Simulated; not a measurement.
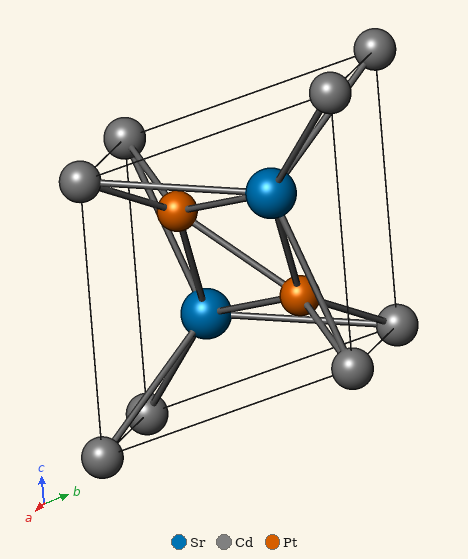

The image is a ball-and-stick drawing of a crystal, viewed slightly off an axis. The outline marks the cell (the run's own, in a reduced setting).

```xyz
5
Lattice="-4.5809 0.0000 0.0000 -2.2904 -3.0157 4.6132 -2.2904 3.0157 4.6132" Properties=species:S:1:pos:R:3 pbc="T T T"
Sr   -6.8713    0.0000    6.4660
Sr   -2.2904    0.0000    2.7603
Cd   -4.5809    0.0000    0.0000
Pt   -4.5809    1.3622    4.6132
Pt   -4.5809   -1.3622    4.6132
```

Run with DFT PBE, scalar-relativistic, plane waves, PAW and these settings: wavefunction cutoff 420 eV, k-points about 0.17 Å⁻¹ apart, Gaussian smearing of 0.1 eV, no spin polarisation.

Give the Bader charge of each element.

Answer. Sr +1.29 e; Cd -0.06 e; Pt -1.25 e.

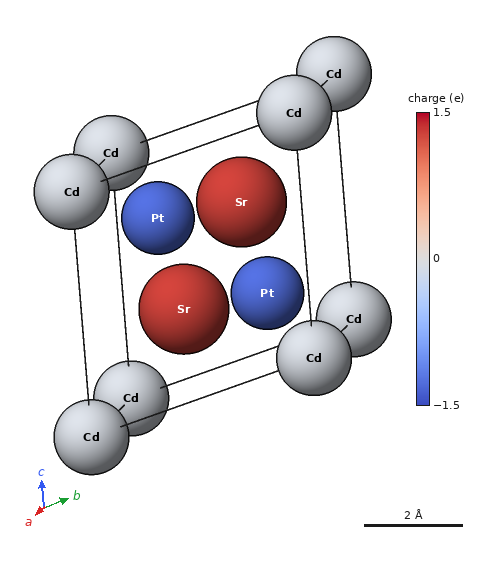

The atoms coloured by those charges.

Provenance: a measured structure from the Crystallography Open Database. Earlier steps of the study may have refined or changed the cell and positions. It went into a calculation with the program.

The PBE single point behind this (5 atoms in its input) needed 3.8 min of wall time on one thread (processor not recorded). The program was a development build.
